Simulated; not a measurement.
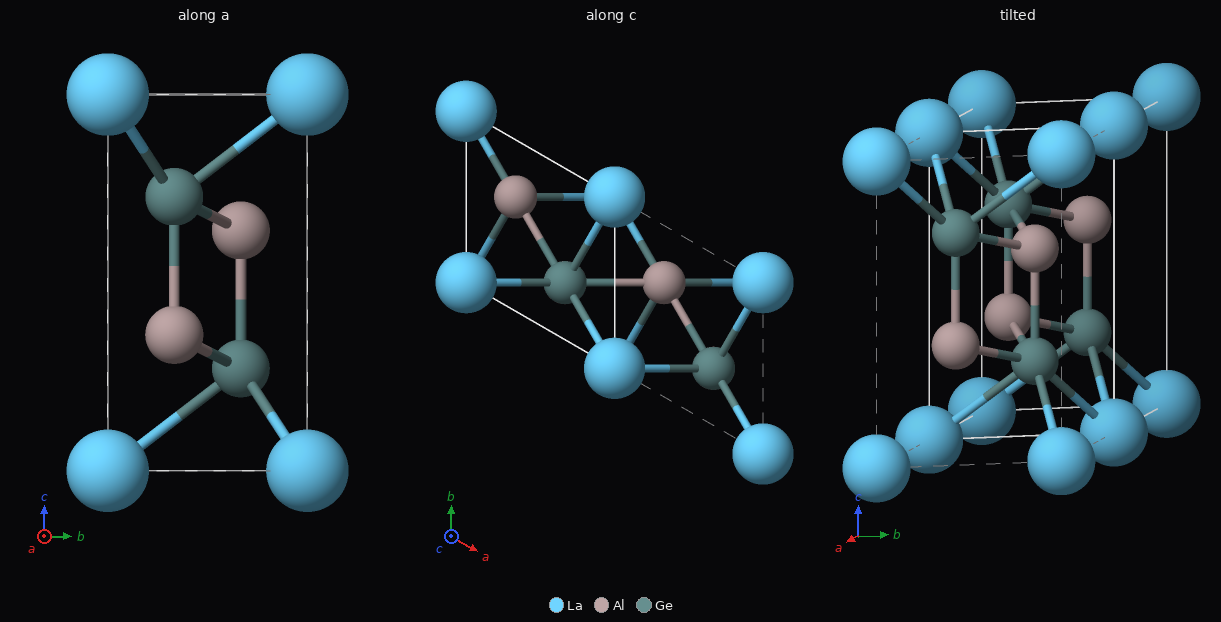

Figure: ball-and-stick view along the a axis, along the c axis and slightly off an axis. The structure is repeated 2×1×1 times; solid lines mark one conventional unit cell. Cell: a = 4.239 Å, b = 4.239 Å, c = 6.918 Å, α = 90.00°, β = 90.00°, γ = 120.00°.

The formula is LaAl2Ge2. It belongs to space group P-3m1 (No. 164) and has a primitive hexagonal lattice. The arrangement is known as CaAl₂Si₂ type. One cell contains 1 La, 2 Al, 2 Ge, 5 atoms in all. La bonds to six Ge in an octahedral arrangement at about 3.1 Å. Al is linked to four Ge in a distorted tetrahedral arrangement at about 2.5 Å. Each Ge has four Al and three La (about 2.5 Å to Al, 3.1 Å to La). The bonds build a three-dimensional framework.

It goes back to a structure based on an entry of the Crystallography Open Database. Earlier steps of the study may have refined or changed the cell and positions. The program was used for an electronic-structure calculation on it.

At this level of theory the cell isn't at rest (compressed, at 5 GPa), so its distances can differ from those at equilibrium, the more so the softer the solid.

Time and hardware: the PBE single point with spin-orbit coupling behind this (5 atoms in its input) took 9.5 s of wall time on 8 threads of Arm Neoverse V1, with a peak memory of 1.4 GiB. The host was shared, so the time is rough. The program was a development build.
